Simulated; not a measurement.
The coordinates of a crystal:

```cif
data_structure
_symmetry_space_group_name_H-M 'P 1'
_symmetry_Int_Tables_number 1
_cell_length_a 4.3095
_cell_length_b 4.3095
_cell_length_c 5.9621
_cell_angle_alpha 90.000
_cell_angle_beta 90.000
_cell_angle_gamma 90.000
_cell_volume 110.73
loop_
_atom_site_label
_atom_site_type_symbol
_atom_site_fract_x
_atom_site_fract_y
_atom_site_fract_z
_atom_site_occupancy
In1 In 0.50000 0.50000 0.50000 1
Ga1 Ga 0.00000 0.00000 0.00000 1
As1 As 0.00000 0.50000 0.76848 1
As2 As 0.50000 0.00000 0.23153 1
```

### Say what kind of structure these coordinates give.

The compound is InGaAs2. Its lattice is primitive tetragonal, its space group P-4m2 (No. 115). The cell comprises 1 formula unit: 1 In, 1 Ga, 2 As. The polyhedra are GaAs4 tetrahedra; they share corners. Each In atom has four As in a tetrahedral arrangement at 2.68 Å around it. About every Ga there are four As in a tetrahedral arrangement at 2.56 Å. Each As atom has two In and two Ga in a tetrahedral arrangement (2.68 Å to In, 2.56 Å to Ga) around it. The bonds build a three-dimensional framework.

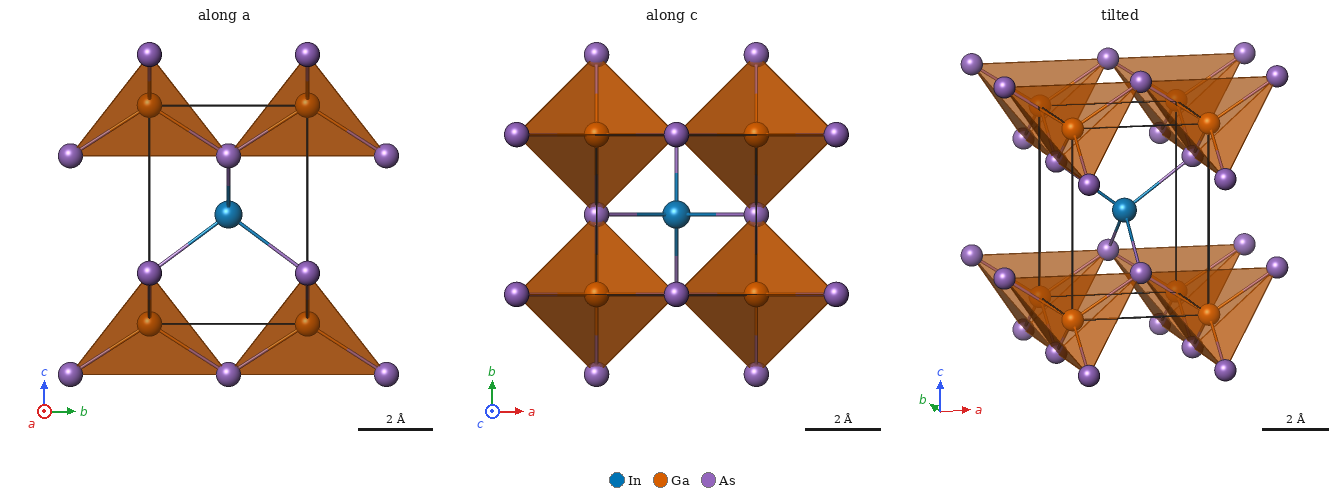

The figure gives a polyhedral picture of the atoms, viewed along the a axis, along the c axis and slightly off an axis. Thin lines show the conventional unit cell, with boundary atoms drawn in all their periodic places. Some atoms of the next cells are drawn as well.

It goes back to a structure listed in the Materials Project. The cell was then strained or its atoms displaced on purpose. It went into a calculation with the program.

At this level of theory the cell isn't at rest (stretched, at -4 GPa), so its distances can differ from those at equilibrium, the more so the softer the solid.

The r2SCAN single point behind this (4 atoms in its input) took 66 s (wall time) on one thread of Intel Xeon at 2.5 GHz (Skylake/Cascade Lake), with a peak memory of 0.65 GiB. Command: `dft run input.yaml --threads 1 --pin off --max-ram 2560MiB --backend cpu --events-out ev --progress --plain --runs-dir out`. The host was shared, and the program was a development build.
